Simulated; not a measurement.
Structure data:

```cif
data_structure
_symmetry_space_group_name_H-M 'P 1'
_symmetry_Int_Tables_number 1
_cell_length_a 3.1791
_cell_length_b 3.1791
_cell_length_c 3.1791
_cell_angle_alpha 90.000
_cell_angle_beta 90.000
_cell_angle_gamma 90.000
_cell_volume 32.13
loop_
_atom_site_label
_atom_site_type_symbol
_atom_site_fract_x
_atom_site_fract_y
_atom_site_fract_z
_atom_site_occupancy
Ti1 Ti 0.50000 0.50000 0.46854 1
Al1 Al 0.00000 0.00000 0.00000 1
```

### Before looking at a picture, describe the arrangement of atoms.

Its composition is TiAl. Space group: P4mm (No. 99). Lattice: primitive tetragonal. It has 2 atoms to the cell (1 Ti, 1 Al). The Ti atoms are each bonded to eight Al in a cubic arrangement at 2.70 to 2.81 Å. Al bonds to eight Ti in a cubic arrangement at 2.70 to 2.81 Å. Some metal-metal contacts may not be counted. The bonds build a three-dimensional framework.

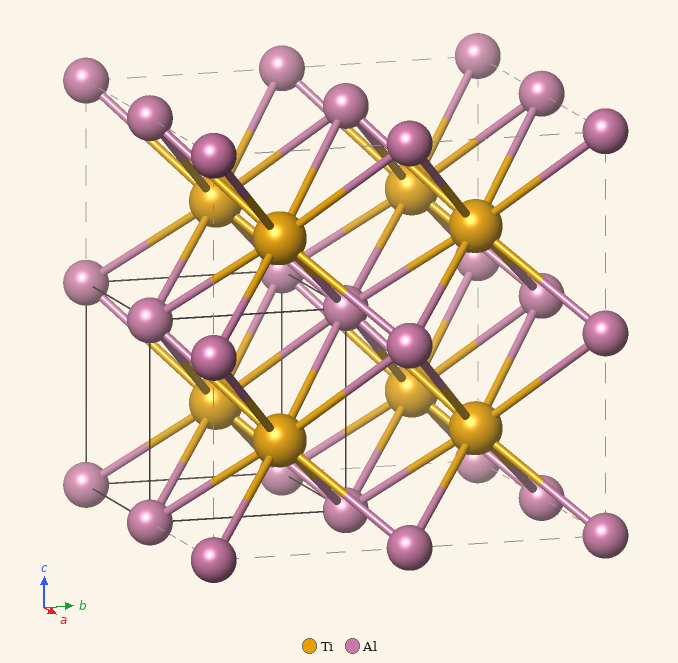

Ball-and-stick drawing of the structure, looking slightly off an axis. One conventional unit cell is drawn solid; the view covers 2×2×2 cells. Colours: titanium orange, aluminium pink.

The structure was taken from a structure listed in the Materials Project. The cell was then strained or its atoms displaced on purpose. It went into a calculation with the program.

At this level of theory the cell isn't at rest (forces up to 0.6 eV/Å), so its distances can differ from those at equilibrium, the more so the softer the solid.

The PBEsol single point behind this (2 atoms in its input) took 32 s of wall time on one thread of Intel Xeon at 2.5 GHz (Skylake/Cascade Lake), with a peak memory of 0.5 GiB. The command was `dft run input.yaml --threads 1 --pin off --max-ram 2560MiB --backend cpu --events-out ev --progress --plain --runs-dir out`. The host was shared with other jobs. The program was a development build.
